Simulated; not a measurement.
# Single-point calculation, with input and output: CdTe (part 2 of 2)

CdTe (slab, 10 atoms in the cell); DFT PBE, scalar-relativistic, plane waves, PAW, no spin polarisation; cutoff 420 eV, 8×5×1 k-mesh, Gaussian smearing of 0.05 eV. The structure derives from an entry of the Crystallography Open Database. It belongs to a series of runs on one base structure; here: (1 1 0) slab cut from the bulk.

Geometry of the input (Å; fractional positions):
```
4.6792  0.0000  0.0000
0.0000  6.6174  0.0000
0.0000  0.0000  24.3584
Cd 0.5000  0.5000  0.3079
Te 0.0000  0.2500  0.3079
Cd 0.0000  0.0000  0.4040
Te 0.5000  0.7500  0.4040
Cd 0.5000  0.5000  0.5000
Te 0.0000  0.2500  0.5000
Cd 0.0000  0.0000  0.5960
Te 0.5000  0.7500  0.5960
Cd 0.5000  0.5000  0.6921
Te 0.0000  0.2500  0.6921
```

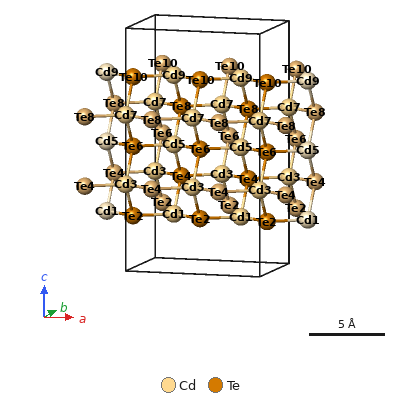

Fig. 1: The structure as given in the input (ball-and-stick view of the 2 × 1 repeat of the cell, with the vacuum cut short, seen slightly off an axis; neighbours outside the cell are drawn fainter; atoms are numbered from 1 in the order of the input). An atom can appear more than once, as a periodic image.

**Output, continued**
```
  k-point 1: bands = ["-101.5421", "-101.5421", "-101.4567", "-101.3374", "-101.3374", "-62.6696", "-62.6696", "-62.5803", "-62.5803", "-62.5631", "-62.5631", "-62.5227", "-62.5217", "-62.5116", "-62.4047", "-62.4046", "-62.4019", "-62.4019", "-62.3909", "-62.3909", "-35.4093", "-35.4091", "-35.4027", "-35.4026", "-35.3991", "-35.3990", "-35.3847", "-35.3847", "-35.3806", "-35.3806", "-35.2481", "-35.2447", "-35.2379", "-35.2321", "-35.2320", "-34.9847", "-34.9847", "-34.9836", "-34.9835", "-34.8727", "-34.8727", "-34.8644", "-34.8644", "-34.8312", "-34.8312", "-10.1496", "-10.0209", "-9.8406", "-9.4481", "-9.4474", "-7.5377", "-7.5369", "-7.5263", "-7.5055", "-7.4972", "-7.4737", "-7.4677", "-7.4515", "-7.4414", "-7.4265", "-7.4143", "-7.4076", "-7.4047", "-7.3642", "-7.3623", "-7.3464", "-7.3178", "-7.2747", "-7.2404", "-7.2321", "-7.2236", "-7.2221", "-7.0698", "-6.9502", "-6.9311", "-3.1763", "-3.0644", "-2.7307", "-1.8754", "-1.1736", "-1.0730", "-0.7983", "-0.7406", "-0.4252", "-0.3310", "0.0587", "0.2403", "0.3393", "0.4008", "0.4863", "1.7762", "2.0576", "2.8501", "3.3578", "3.4647", "3.8721", "4.1654", "4.5751", "5.2042", "5.4213", "5.5240", "5.6639", "5.6952", "5.9090", "5.9119", "6.0164", "6.3753", "6.4476"]
  k-point 2: bands = ["-101.5421", "-101.5421", "-101.4567", "-101.3374", "-101.3374", "-62.6696", "-62.6696", "-62.5803", "-62.5803", "-62.5631", "-62.5631", "-62.5227", "-62.5217", "-62.5116", "-62.4047", "-62.4046", "-62.4019", "-62.4019", "-62.3909", "-62.3909", "-35.4093", "-35.4091", "-35.4027", "-35.4026", "-35.3991", "-35.3990", "-35.3847", "-35.3847", "-35.3806", "-35.3806", "-35.2481", "-35.2447", "-35.2379", "-35.2321", "-35.2320", "-34.9847", "-34.9847", "-34.9836", "-34.9835", "-34.8727", "-34.8727", "-34.8644", "-34.8644", "-34.8312", "-34.8312", "-10.0793", "-10.0074", "-9.8966", "-9.4558", "-9.4532", "-7.5352", "-7.5352", "-7.5195", "-7.5078", "-7.4914", "-7.4737", "-7.4662", "-7.4367", "-7.4356", "-7.4217", "-7.4181", "-7.4122", "-7.3688", "-7.3677", "-7.3561", "-7.3532", "-7.3100", "-7.2345", "-7.2287", "-7.2268", "-7.2217", "-7.1987", "-7.1454", "-7.0444", "-7.0079", "-3.1764", "-3.0563", "-2.4767", "-2.2932", "-1.6444", "-0.5857", "-0.4954", "-0.3671", "-0.2538", "-0.1365", "-0.0722", "0.1381", "0.1453", "0.2686", "0.3313", "2.0347", "2.0981", "2.8582", "2.9800", "3.4058", "3.9360", "4.1021", "4.5355", "5.1730", "5.3517", "5.7812", "5.9427", "6.0266", "6.0651", "6.0872", "6.2103", "6.3846", "6.5008"]
  k-point 14: bands = ["-101.5421", "-101.5421", "-101.4567", "-101.3374", "-101.3374", "-62.6696", "-62.6696", "-62.5803", "-62.5803", "-62.5632", "-62.5631", "-62.5227", "-62.5217", "-62.5116", "-62.4046", "-62.4046", "-62.4019", "-62.4019", "-62.3909", "-62.3909", "-35.4091", "-35.4089", "-35.4027", "-35.4026", "-35.3991", "-35.3991", "-35.3849", "-35.3849", "-35.3804", "-35.3804", "-35.2483", "-35.2443", "-35.2379", "-35.2321", "-35.2320", "-34.9845", "-34.9844", "-34.9837", "-34.9837", "-34.8727", "-34.8726", "-34.8645", "-34.8645", "-34.8311", "-34.8310", "-9.9505", "-9.8990", "-9.8055", "-9.3625", "-9.3600", "-7.5268", "-7.5124", "-7.4907", "-7.4900", "-7.4378", "-7.4341", "-7.4333", "-7.4329", "-7.4118", "-7.4114", "-7.3968", "-7.3904", "-7.3840", "-7.3804", "-7.3351", "-7.3061", "-7.2617", "-7.2427", "-7.2117", "-7.2108", "-7.0049", "-6.9534", "-6.9337", "-6.8546", "-6.8363", "-3.3573", "-3.3508", "-3.2379", "-3.0261", "-2.9822", "-1.3250", "-1.2668", "-1.1080", "-1.0981", "-0.6538", "-0.5113", "-0.4548", "-0.3993", "0.0801", "0.4030", "1.8611", "2.3942", "3.2286", "3.8052", "4.0318", "4.8249", "5.0024", "5.0121", "5.4718", "5.5575", "5.9912", "6.0783", "6.3097", "6.3160", "6.3600", "6.8779", "6.8856", "7.1116"]
```

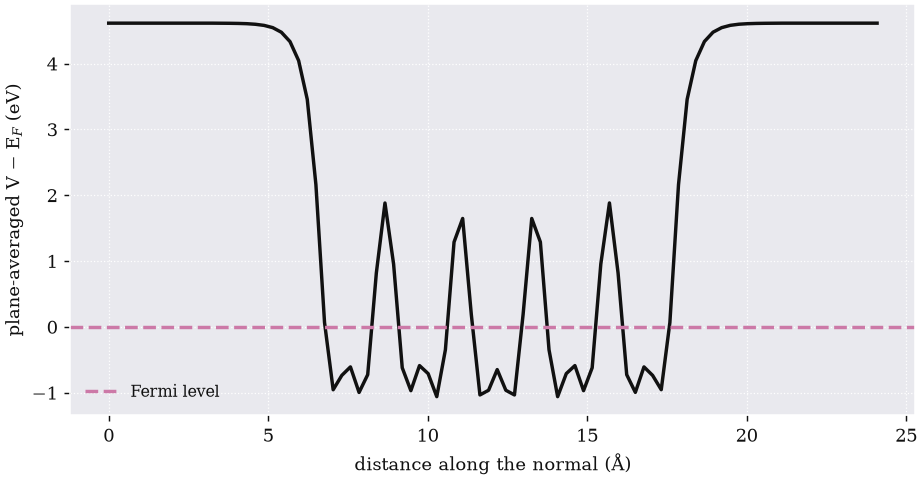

Fig. 2: Plane average of the electrostatic potential energy of an electron across the cell, from the Fermi level. The vacuum level lies 4.61 eV above the Fermi level.

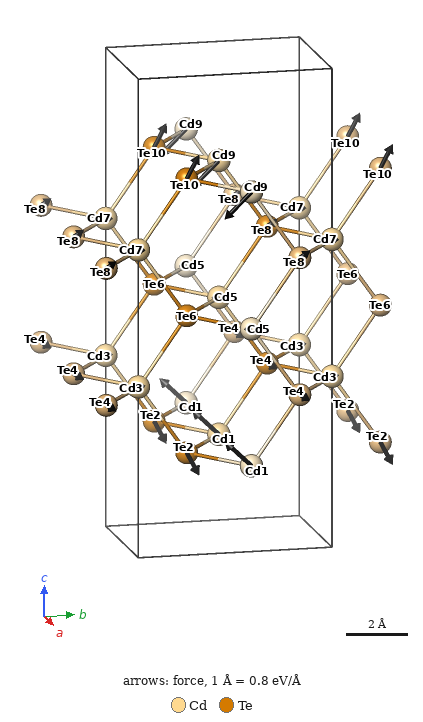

Fig. 3: Forces on the atoms as black arrows (ball-and-stick view of the cell of the calculation, with the vacuum cut short, seen slightly off an axis; neighbours outside the cell are drawn fainter; atoms are numbered from 1 in the order of the input); the smallest are left out. The largest act on Cd1, Cd9 (1.03 eV/Å); Te2, Te10 (0.73 eV/Å); Te4, Te8 (0.34 eV/Å). The geometry is not a stationary point of this energy.

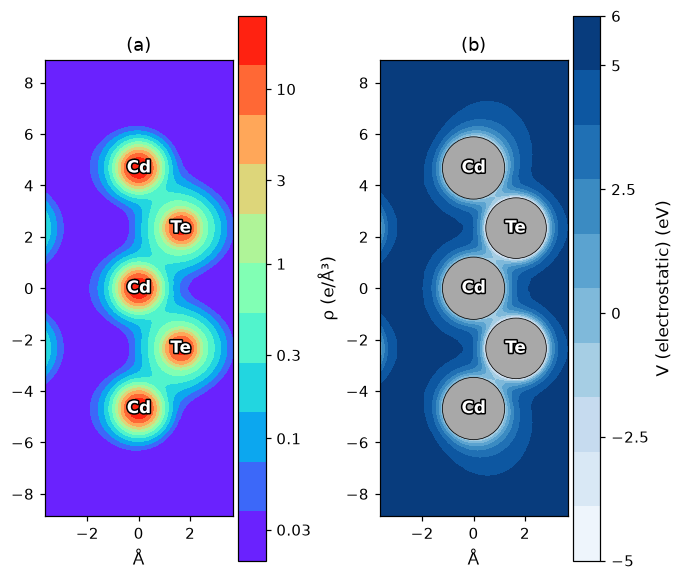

Fig. 4: (a) valence pseudo-density; (b) electrostatic potential energy of an electron on the (100) plane of the calculation cell, a cut from vacuum to vacuum. Grey discs, where drawn, cover atomic cores. Cd–Te (2.87 Å): ρ at the midpoint is about 0.32 e/Å³. The density dies away to nearly zero in the vacuum. The plotted fields are those of the smooth pseudo-waves, so they aren't physical inside the PAW spheres.

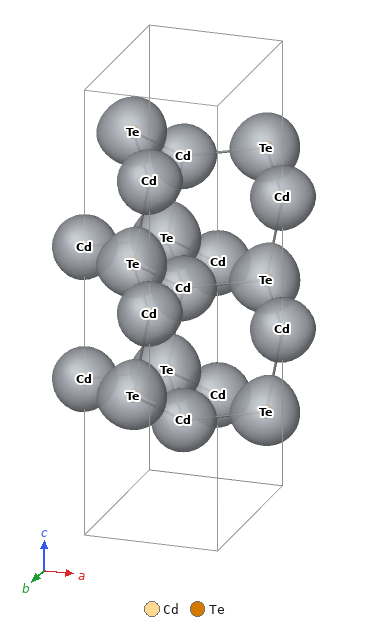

Fig. 5: Isosurface of the valence pseudo-density at 0.4 e/Å³ (grey), seen at an oblique angle. Sticks mark near contacts. At this value the density breaks into separate islands; it holds about 85 % of the electrons treated as valence (semicore included). It is pinched off along the Cd–Te (2.87 Å) contacts. On the grid the lowest density along these lines, outside the cores, is 0.31 e/Å³ (Cd–Te, 2.87 Å).

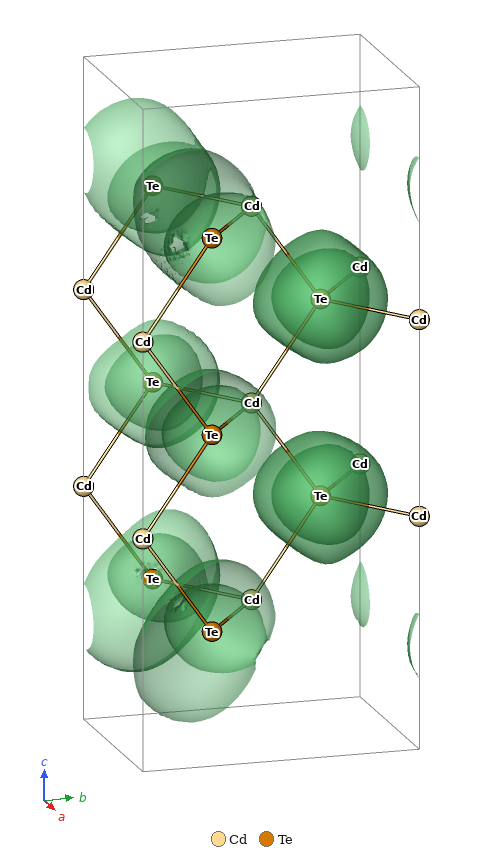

Fig. 6: Isosurface of the electron localisation function at 0.6 (green), seen slightly off an axis. Core shells and regions of very low density are left out. Sticks mark near contacts. Along the contacts the grid gives the following. Cd–Te (2.87 Å): the ELF peaks at about 0.70 in the valence shell of Te, 1.2 Å from its nucleus, and drops to about 0.15 between the two atoms.

**Results in brief**

| quantity | value |
| --- | --- |
| outcome | converged |
| electrons treated | 180 |
| free energy | −76175.0548 eV |
| vacuum level above the Fermi level, top face | 4.61 eV |
| vacuum level above the Fermi level, bottom face | 4.61 eV |
| Fermi energy | 0.936 eV |
| gap on the k-point mesh | 0.72 eV |
| vacuum level above the Fermi level (upper face) | 4.61 eV |
| largest force (length of the vector) | 1.026 eV/Å |
| wall time | 2.9 min |
| peak memory | 1.4 GiB |

**Notes**

Warnings of the run: the exchange-correlation potential is rough where the density is thin.

Hardware: one thread of Intel Xeon Platinum 8259CL (Skylake/Cascade Lake). The host was shared, and the program was a development build.
